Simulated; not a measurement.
System: Zr₂Al₄C₅, space group R3m (No. 160).

Starting cell:
```cif
data_structure
_symmetry_space_group_name_H-M 'P 1'
_symmetry_Int_Tables_number 1
_cell_length_a 13.7834
_cell_length_b 13.7834
_cell_length_c 13.7834
_cell_angle_alpha 13.841
_cell_angle_beta 13.841
_cell_angle_gamma 13.841
_cell_volume 130.42
loop_
_atom_site_label
_atom_site_type_symbol
_atom_site_fract_x
_atom_site_fract_y
_atom_site_fract_z
_atom_site_occupancy
Zr1 Zr 0.10160 0.10160 0.10160 1
Zr2 Zr 0.37020 0.37020 0.37020 1
Al1 Al 0.54980 0.54980 0.54980 1
Al2 Al 0.93040 0.93040 0.93040 1
Al3 Al 0.64800 0.64800 0.64800 1
Al4 Al 0.82480 0.82480 0.82480 1
C1 C 0.87170 0.87170 0.87170 1
C2 C 0.60070 0.60070 0.60070 1
C3 C 0.46970 0.46970 0.46970 1
C4 C 0.73400 0.73400 0.73400 1
C5 C 0.00000 0.00000 0.00000 1
```

Calculation: plane-wave DFT, no spin polarisation; energies at scaled volumes of the given cell, shape and fractions fixed, counted from the fit's minimum, third-order Birch-Murnaghan fit. Level: PBE.

k mesh 9×9×9; occupations Fermi–Dirac; smearing width 0.05 eV; potentials built-in PAW; wave cutoff 420 eV; density cutoff 1680 eV.

What does the calculation give for the energy and pressure against volume? The volume takes the values 11.15, 11.38, 11.62, 11.86, 12.09, 12.33, 12.57 Å³/atom.

A third-order Birch–Murnaghan fit gives V0 = 12.15 Å³/atom, B0 = 185 GPa and B′ = 4.0. The energy is 54.85 meV/atom at volume 11.15 Å³/atom and 7.96 meV/atom at 12.57 Å³/atom; the lowest computed point is at volume 12.09 Å³/atom (0.13 meV/atom). The pressure falls from 18.85 GPa at volume 11.15 Å³/atom to −5.88 GPa at 12.57 Å³/atom, and changes sign near 12.15 Å³/atom.

| volume (Å³/atom) | energy (meV/atom) | pressure (GPa) |
| --- | --- | --- |
| 11.15 | 54.85 | 18.85 |
| 11.38 | 30.86 | 13.66 |
| 11.62 | 14.19 | 8.95 |
| 11.86 | 4.16 | 4.68 |
| 12.09 | 0.13 | 0.81 |
| 12.33 | 1.57 | −2.70 |
| 12.57 | 7.96 | −5.88 |

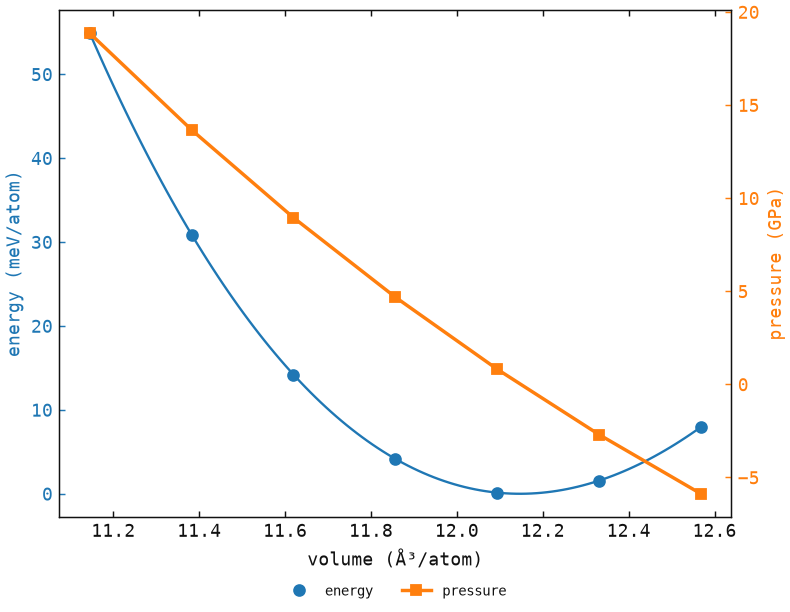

Caveats: the atomic fractions, and in a volume scan the shape, are frozen while scaling, which makes layered, chain and framework solids too stiff.

The PBE equation of state behind this (11 atoms in its input) took 77 s (wall time) on 4 threads of Arm Neoverse V2. The host was shared with other jobs. The program was a development build.
